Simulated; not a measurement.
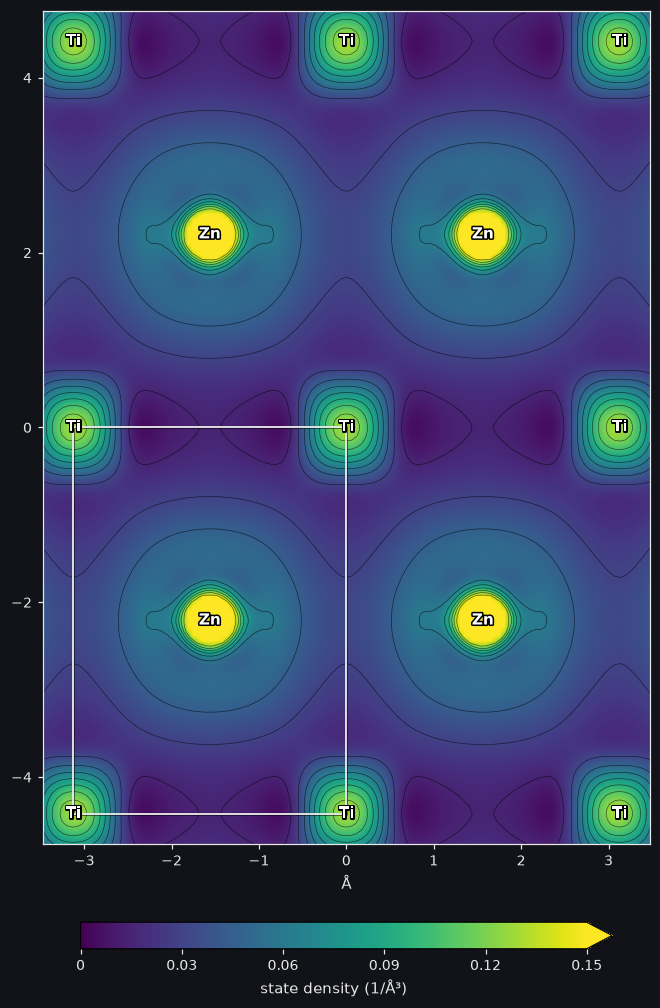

The picture shows: TiZn. Density of the Kohn–Sham states from −5.7 to −2.9 eV about the Fermi level (the middle third of the occupied valence band), scaled to one electron a cell: a map on the (110) plane of the conventional cell.

Space group Pm-3m; the calculation finds a residual pressure of about 2 GPa at this fixed cell. The cell comes from a database of computed structures, not from a measurement.

These are results of an electronic-structure code, DFT PBE, scalar-relativistic, plane waves, PAW, not measurements.

In a PAW calculation such maps are meaningful between the atoms, not at the nuclei.

What is the character of these states?

Projected on a minimal set of atomic orbitals (Löwdin), they are Zn 4s (45 %), Ti 3d (30 %) and Ti 4s (20 %). In space (atomic cells sized by Bader volumes) the density divides as Zn about 70 % and Ti about 30 %.

Of two timed runs behind this (inputs of 2 atoms), the shorter took 4.7 s of wall time and the longer 21 s, on one thread of Arm Neoverse N1. The hosts were shared, so the times are rough. The program was a development build.
